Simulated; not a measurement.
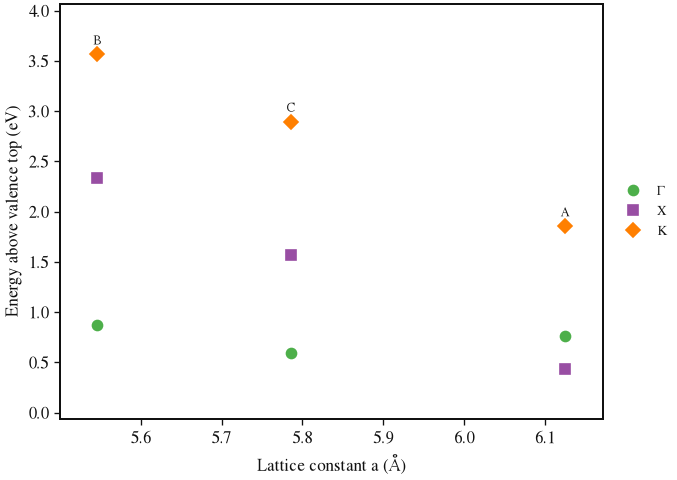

Lowest conduction level at each named k point, counted from the valence-band top at L, for three rocksalt crystals against the lattice constant, each in a cell relaxed with r2SCAN. All by the program with PBE, with spin-orbit coupling, no moments; potentials: built-in PAW set.

Q: Which letter is which compound? They are AgI, AgBr and AgCl.

A: A is AgI; B is AgCl; C is AgBr.

Q: How does the value at Γ change from Cl to I?

A: AgCl 0.87, AgBr 0.59 and AgI 0.77 eV: it doesn't move in one direction down the group.

```csv
compound,a (Å),k mesh,Γ (eV),X (eV),K (eV)
AgCl,5.546,8×8×8,0.87,2.34,3.56
AgBr,5.786,8×8×8,0.59,1.56,2.89
AgI,6.125,8×8×8,0.77,0.44,1.85
```

LDA, GGA and most meta-GGA functionals understate gaps. The usual form of AgI is wurtzite or zincblende.

Time and hardware: 3 timed runs behind this (inputs of 2 atoms) took 2.6 to 15 s of wall time each, on 2 threads of Arm Neoverse N1 or Intel Xeon 6975P-C (Granite Rapids), where recorded. Some hosts were shared, and the program was a development build.
